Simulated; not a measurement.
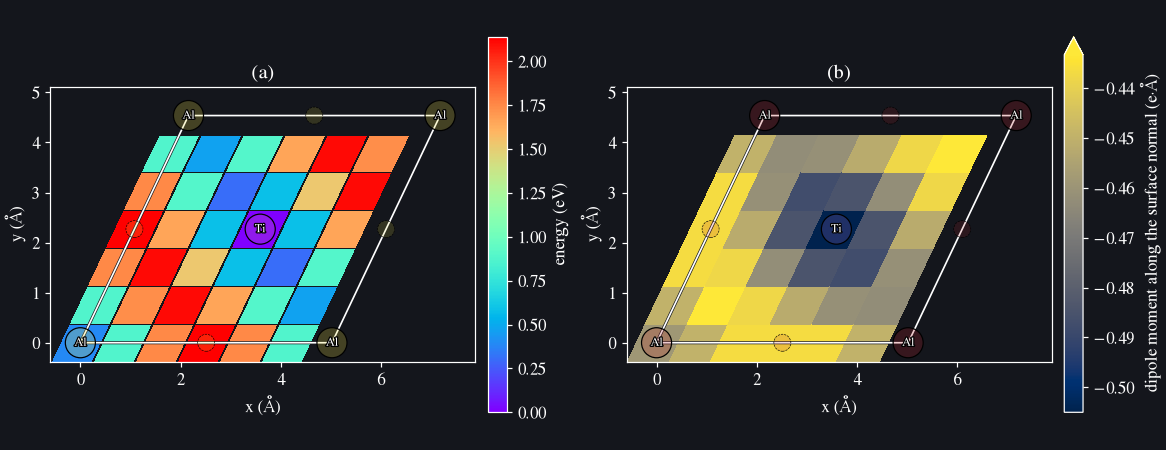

O on a TiAl₃(110) slab cut from the I4/mmm phase, its upper half relaxed before the scan (8 atoms of substrate and one adsorbate in a 1 × 1 cell). 
- O is moved over the surface cell at a fixed height above a rigid substrate; the origin of the map has the adsorbate above Al8; the height is held at 2.20 Å.
- Places are given modulo a cell vector. The map is drawn in real space over the plane of the surface.
- The grid has 6 × 6 points; 13 points were computed and 23 follow by symmetry.
- All energies are given in eV relative to the lowest grid point.
- The runs have no spin polarisation, so an open-shell adsorbate far from the surface lies too high. With one adsorbate in each 1 × 1 cell, its nearest image is 5.0 Å away, so neighbouring adsorbates interact. At a fixed height the lowest place need not be the adsorption site.
- These are results of DFT PBE+D3(BJ), scalar-relativistic, plane waves, PAW, not measurements. Settings: cutoff 420 eV, k-mesh 6×6×1, gaussian smearing 0.1 eV, no spin polarisation.

Panel (a) is the energy; panel (b) is the computed dipole moment along the surface normal, in e·Å.

In the figure: one coloured cell a grid point, labelled circles for the atoms of the top layer and small ones for the second layer, the outline of one cell of the plane.

Question: How does the dipole moment along the surface normal vary over the map, and what is it at the lowest grid point?

Answer: It runs from −0.51 e·Å at the top site over a surface Ti atom, (3/6, 3/6) of the cell vectors to −0.43 e·Å at (1/6, 1/6) of the cell vectors [nearest 1 Al at 2.62 Å]. At the lowest grid point, the top site over a surface Ti atom, (3/6, 3/6) of the cell vectors, it is −0.51 e·Å.

PAW datasets: the set soft_1.

Cost: a run of the calculation behind this (9 atoms in its input) took 6.5 min (wall time) on one thread of Arm Neoverse V2. The command was `dft run input.yaml --threads 1 --pin off --max-ram 3072MiB --backend cpu --events-out ev --progress --plain --runs-dir out`. The host was shared, and the program was a development build.
